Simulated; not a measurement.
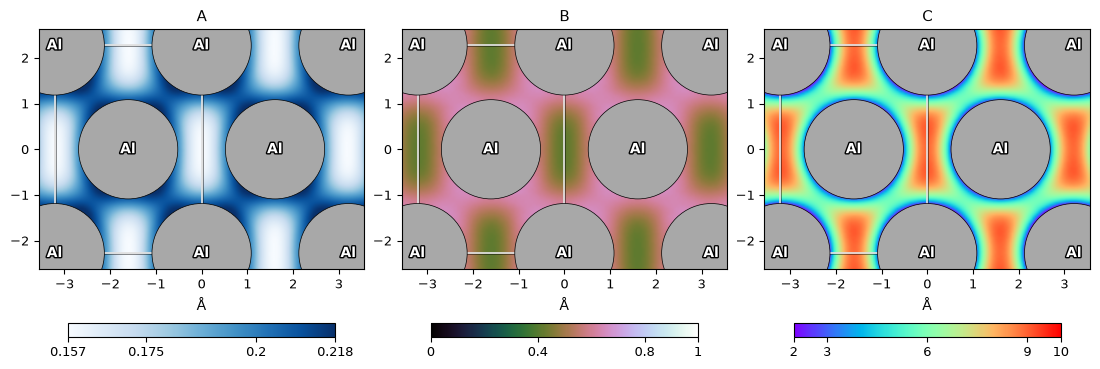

Al: 3 fields on the (101̄) plane of the conventional cell, with unlabelled colour scales. Grey discs cover the atomic cores.

Space group Im-3m; a cell that goes back to a database of computed crystals (as listed there, or changed since), not necessarily the ambient phase; computed without spin polarisation.

These are results of DFT PBEsol, scalar-relativistic, plane waves, PAW, not measurements.

```
Al
1.0
     3.21288    0.00000    0.00000
     0.00000    3.21288    0.00000
     0.00000    0.00000    3.21288
Al
2
Direct
  0.00000 0.00000 0.00000
  0.50000 0.50000 0.50000
```

**The panels show electron localisation function, electrostatic potential energy of an electron and valence pseudo-density in some order. Assign them.**

Panel A: valence pseudo-density. Panel B: electron localisation function. Panel C: electrostatic potential energy of an electron (low next to the atoms, rising into the space between them). From the grid: Al–Al (2.78 Å): ρ at the midpoint is about 0.21 e/Å³; the ELF peaks at about 0.65 between the atoms.

A run of the PBEsol single point behind this took 1.9 s of wall time on 2 threads of Arm Neoverse V2, with a peak memory of 0.33 GiB. Launch command: `dft run input.yaml --threads 2 --pin off --max-ram 5120MiB --backend cpu --events-out ev --progress --plain --runs-dir out`. The host was shared with other jobs. The program was a development build.
